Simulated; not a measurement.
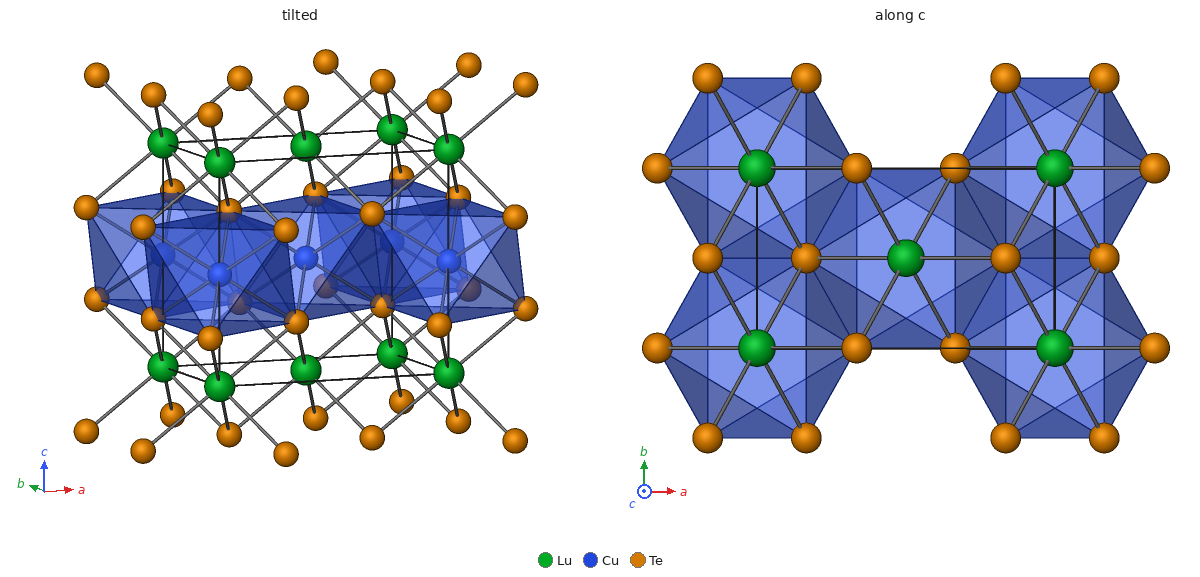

A polyhedral rendering, viewed slightly off an axis and along the c axis. One conventional unit cell is framed, with atoms on its boundary repeated. A few atoms beyond the faces are included.

LuCuTe₂, space group C2/m (No. 12), a = 7.263 Å, b = 4.385 Å, c = 6.633 Å, α = 90.00°, β = 90.00°, γ = 90.00°. The cell started as a structure listed in the Materials Project. The cell was then strained or its atoms displaced on purpose. The program was used for an electronic-structure calculation on it.

This one geometry was computed with an electronic-structure code (DFT, plane waves, PAW) at three levels of theory: PBE, HSE06 and r2SCAN. It was relaxed with r2SCAN and then strained.

Q: How does the band gap change with the level of theory?

A: PBE: a gap of 0.28 eV, indirect; r2SCAN: a gap of 0.54 eV, indirect; HSE06: a gap of 1.03 eV, indirect.

Q: Collect the results in a table.

A:
| level | cutoff (eV) | k-mesh of the run's cell | gap (eV) | pressure (GPa) |
| --- | --- | --- | --- | --- |
| PBE | 420 | 12×12×4 | 0.28 | -1.6 |
| HSE06 | 420 | 6×6×4 | 1.03 | -1.4 |
| r2SCAN | 500 | 12×12×4 | 0.54 | -2.3 |

Gaps are taken on the k-mesh or band path of each run.

Wall time of the runs with 4 atoms in the input: PBE single point, 36 s; r2SCAN single point, 72 s; HSE06 single point, 6.4 min. They ran on 4 threads of Arm Neoverse N1. This isn't a like-for-like benchmark. The hosts were shared with other jobs. The program was a development build.
